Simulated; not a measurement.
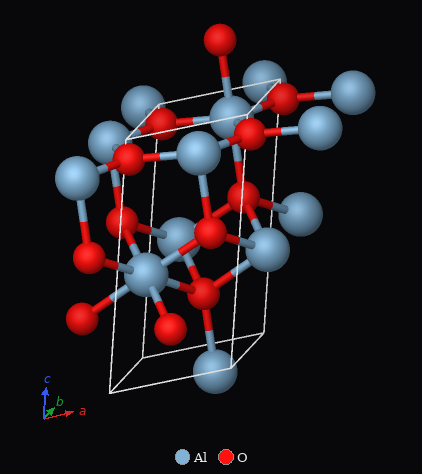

Ball-and-stick representation of a periodic structure, projected slightly off an axis. The cell (the run's own, in a reduced setting) is outlined; an atom on or near a face, edge or corner is repeated at each equivalent position. Atoms of adjacent cells appear where they bond to atoms in the box.

```
CELL_PARAMETERS angstrom
-1.51740 2.62821 0.00000
-3.03480 0.00000 0.00000
-1.51740 0.87607 5.83508
ATOMIC_POSITIONS crystal
Al 0.19295 0.19295 0.42115
Al 0.69319 0.69319 0.92044
O 0.02820 0.02820 0.91541
O 0.58213 0.58213 0.25362
O 0.80654 0.80654 0.58038
```

Level of theory: DFT LDA, scalar-relativistic, plane waves, PAW. Settings were wavefunction cutoff 420 eV, k-points about 0.20 Å⁻¹ apart, Gaussian smearing of 0.02 eV, no spin polarisation. The pressure of the cell is -11 GPa.

> Predict the Bader charges.

Al +2.51 e; O -1.67 e.

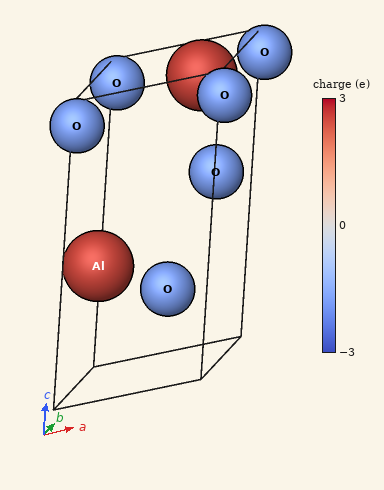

The atoms coloured by those charges.

Origin of the cell: a structure listed in the Materials Project. Earlier steps of the study may have refined or changed the cell and positions. It went into a calculation with the program.

At this level of theory the cell isn't at rest (stretched, at -11 GPa), so its distances can differ from those at equilibrium, the more so the softer the solid.

The LDA single point behind this (5 atoms in its input) needed 3.3 min on one thread of Intel Xeon at 2.5 GHz (Skylake/Cascade Lake), with a peak memory of 0.61 GiB. Launch command: `dft run input.yaml --threads 1 --pin off --max-ram 2560MiB --backend cpu --events-out ev --progress --plain --runs-dir out`. The host was shared, and the program was a development build.
